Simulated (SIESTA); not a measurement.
**Ir: 7 runs along one coordinate**

System: Ir (1 atom in the cell).
Method: Kohn-Sham DFT of a periodic cell, LDA, PseudoDojo 0.4 standard, converted to PSML, no spin polarisation (SIESTA 5.4.2).

The 7 runs differ only in the geometry, by an even scaling of the cell at fixed fractional positions. The structure derives from an entry of the Crystallography Open Database.

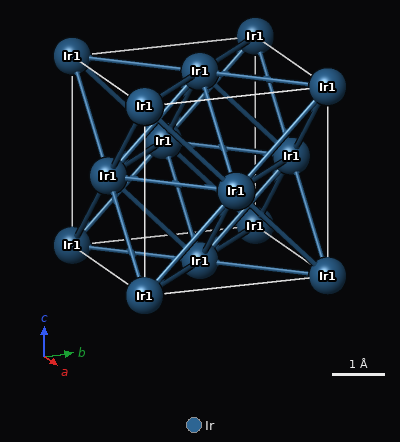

Figure 1. The structure of run 4 (ball-and-stick view of the cell 4 times as large as that of the calculation, set on its symmetry axes, seen slightly off an axis; atoms are numbered from 1 in the order of the input).

**Input of run 4**
```
SystemName                      Iridium
SystemLabel                     Ir
NumberOfSpecies                 1
NumberOfAtoms                   1
%block ChemicalSpeciesLabel
  1  77 Ir
%endblock ChemicalSpeciesLabel

LatticeConstant                 1.0 Ang
%block LatticeVectors
     0.0000000000     1.9156000000     1.9156000000
     1.9156000000     0.0000000000     1.9156000000
     1.9156000000     1.9156000000     0.0000000000
%endblock LatticeVectors
AtomicCoordinatesFormat         Fractional
%block AtomicCoordinatesAndAtomicSpecies
     0.0000000000     0.0000000000     0.0000000000  1  Ir
%endblock AtomicCoordinatesAndAtomicSpecies

%block kgrid.MonkhorstPack
   12   0   0  0.0
    0  12   0  0.0
    0   0  12  0.0
%endblock kgrid.MonkhorstPack
XC.Functional                   LDA
XC.Authors                      PW92
PAO.BasisSize                   DZP
PAO.EnergyShift                 0.003 Ry
Mesh.Cutoff                     800 Ry
OccupationFunction              FD
ElectronicTemperature           0.05 eV
MaxSCFIterations                120
SCF.MustConverge                false
SCF.Mixer.Method                Pulay
SCF.Mixer.Weight                0.25
SCF.Mixer.History               8
SCF.DM.Tolerance                5.0e-05
SCF.H.Tolerance                 1.0e-03 eV
WriteForces                     true
Charge.Mulliken                 end
BandLinesScale                  ReciprocalLatticeVectors
%block BandLines
    1    0.000000   0.000000   0.000000  \Gamma
   12    0.500000   0.000000   0.500000  X
    6    0.500000   0.250000   0.750000  W
    4    0.375000   0.375000   0.750000  K
   13    0.000000   0.000000   0.000000  \Gamma
   11    0.500000   0.500000   0.500000  L
    8    0.625000   0.250000   0.625000  U
    4    0.500000   0.250000   0.750000  W
    9    0.500000   0.500000   0.500000  L
    8    0.375000   0.375000   0.750000  K
    1    0.625000   0.250000   0.625000  U
    4    0.500000   0.000000   0.500000  X
%endblock BandLines
%block PAO.Basis
  Ir 5
  n=5 0 2
    2.793 0.000
  n=6 0 2
    6.562 0.000
  n=5 1 2
    3.326 0.000
  n=6 1 1
    6.562
  n=5 2 2
    5.613 0.000
%endblock PAO.Basis
```

Command:
```bash
siesta Ir.fdf > Ir.out 2>&1
```

Lattice vectors (Å) and fractional positions of run 4:
```
   0.000000    1.915600    1.915600
   1.915600    0.000000    1.915600
   1.915600    1.915600    0.000000
Ir  0.000000  0.000000  0.000000
```

Run 5 has the same physical settings and fractional positions; its lattice vectors (Å) are:
```
   0.000000    1.928286    1.928286
   1.928286    0.000000    1.928286
   1.928286    1.928286    0.000000
```

**Results, with one run withheld**

```tsv
run	volume per atom (Å³)	free energy per atom, from the lowest run given (meV)	pressure (GPa)
1	13.215	53.28	24.88
2	13.496	18.85	14.69
3	13.778	1.83	5.00
4	14.059	0.00	−3.02
5	14.340	?	?
6	14.621	35.34	−16.56
7	14.902	69.44	−22.10
```

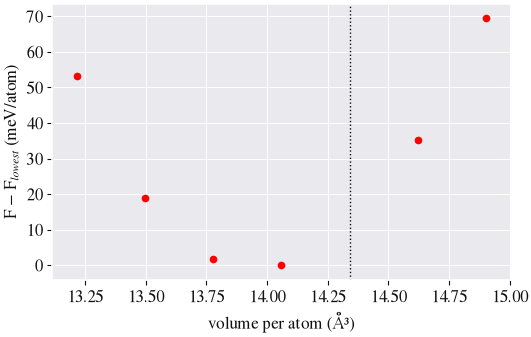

Figure 2. Free energy per atom of the runs given; the dotted line marks run 5.

Fit the runs given and predict run 5.

A cubic polynomial in V^(−2/3) (the Birch–Murnaghan form), fitted to the 6 runs given, misses them by at most 0.05 meV per atom. With x = V^(−2/3) − 0.17223 Å⁻², it reads F = −0.85598 − 838.6 x + 1.3102e+06 x² + 4.5462e+06 x³ (meV per atom). At run 5 it gives 11.74 meV per atom, and the run itself gives 11.80. The slope of the fit gives a pressure −dF/dV of −10.21 GPa there, and the run prints −10.15 GPa. The two needn't agree exactly: the fit is approximate, and the printed stress carries an error of its own. The fit has its minimum at 13.952 Å³ per atom, where V d²F/dV² gives 400 GPa: the bulk modulus at this level, since symmetry fixes the shape and the positions.

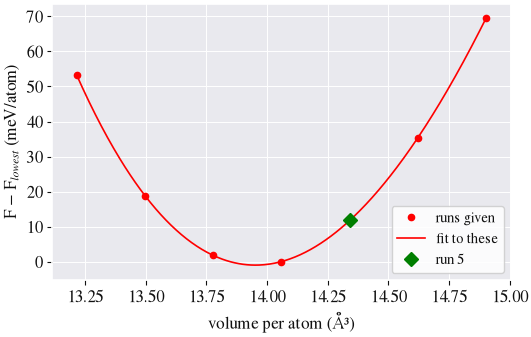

Figure 3. The fit and the withheld run.

**Some lines of the output (run 5)**
```
[...]
outcell: Cell volume (Ang**3)        :     14.3399
stepf: Fermi-Dirac step function
siesta: Etot    =     -3126.314252
siesta: FreeEng =     -3126.318455
        iscf     Eharris(eV)        E_KS(eV)     FreeEng(eV)     dDmax    Ef(eV) dHmax(eV)
siesta: E_KS(eV) =            -3127.6958
siesta: E_KS - E_eggbox =     -3127.6958
siesta: Etot    =     -3127.695758
siesta: FreeEng =     -3127.700609
siesta:         Fermi =      -2.365644
siesta: Cell volume =         14.339851 Ang**3
    Orbital volume contribution        =           0.730996 eV
```

Notes: Points of doubt noted for this run: mulliken charges of long orbitals; valence orbitals made in semicore potential. Spin–orbit coupling is left out, which matters for Ir. With a small basis of atomic orbitals these values can differ much from converged plane-wave results.

Wall-clock times: LDA single point (6 runs), 18 to 25 s each; LDA band structure, 24 s. They ran on one thread of Intel Xeon 6975P-C (Granite Rapids). The times give a sense of scale, and aren't a controlled comparison. The hosts were shared with other jobs.
